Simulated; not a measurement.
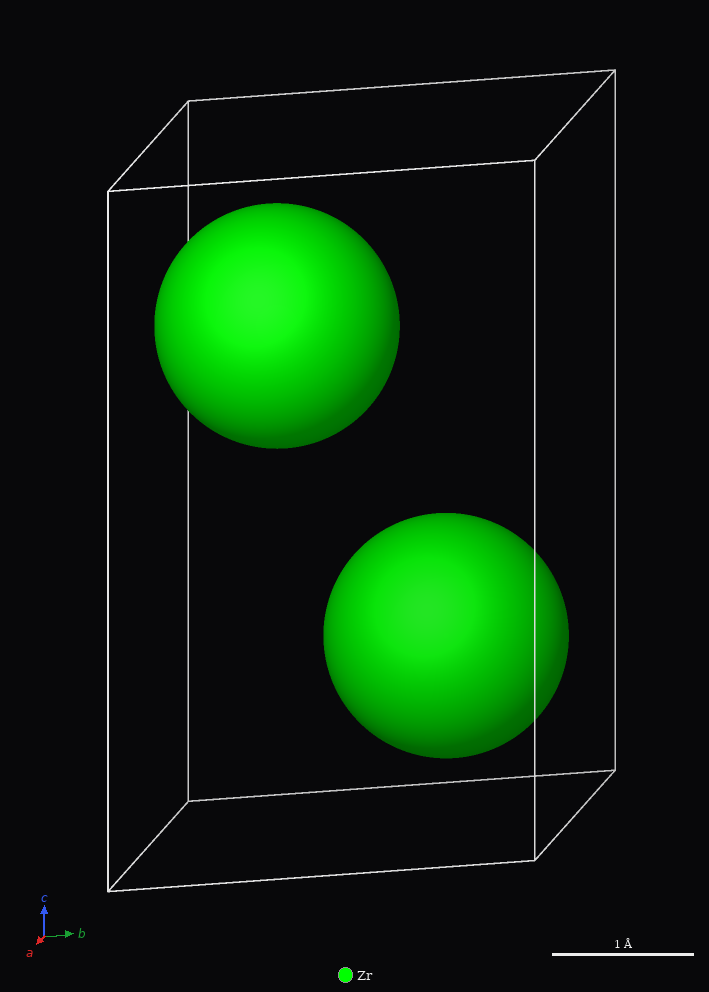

A spheres-only picture of a crystal structure, seen slightly off an axis. Lines trace the edges of the conventional unit cell.

Determine the atoms per cell.

Answer. 2 (zirconium), counting shared atoms by their share.

Lattice type?

Answer. Primitive hexagonal.

Which space group does it belong to?

Answer. P6_3/mmc (No. 194), with Zr on 2c.

The initial geometry was a structure as deposited in the Crystallography Open Database. The cell was then strained or its atoms displaced on purpose. It went into a calculation with the program.

The run behind this (2 atoms in its input) needed 3.3 s of wall time on one thread of AMD EPYC 7B13 (Zen 3), with a peak memory of 0.44 GiB. The host was shared, so the time is rough. The program was a development build.
